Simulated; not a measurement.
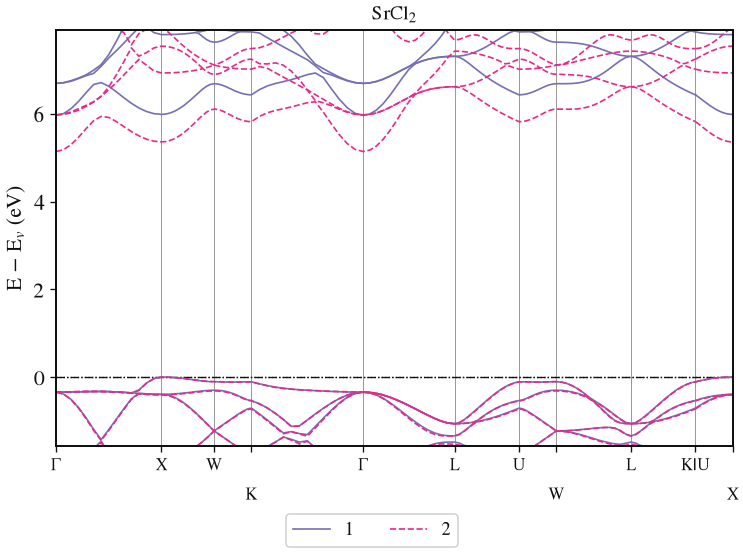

Band structures of fluorite-type SrCl2, space group Fm-3m, 3 atoms in the primitive cell (cubic a = 6.977 Å), by two methods on the same cell. Each is counted from its own valence-band top.

> Which curve is which? The methods: PBEsol, r2SCAN.

1 is r2SCAN; 2 is PBEsol. r2SCAN gives a gap of 5.97 eV along the path and PBEsol gives a gap of 5.14 eV along the path.

Settings. r2SCAN: built-in PAW, no spin polarisation, no spin-orbit coupling, 7×7×7 k mesh, 500 eV cutoff, Fermi-Dirac smearing of 0.05 eV. PBEsol: built-in PAW, no spin polarisation, no spin-orbit coupling, 7×7×7 k mesh, 420 eV cutoff, Fermi-Dirac smearing of 0.05 eV.

The PAW data sets were made with another functional. LDA, GGA and most meta-GGA functionals understate gaps.

Wall time of the runs with 3 atoms in the input: PBEsol band structure, 3.6 s on 2 threads of Arm Neoverse V1; r2SCAN band structure, 9 s on 2 threads of Arm Neoverse V2. This isn't a like-for-like benchmark. The hosts were shared, and the program was a development build.
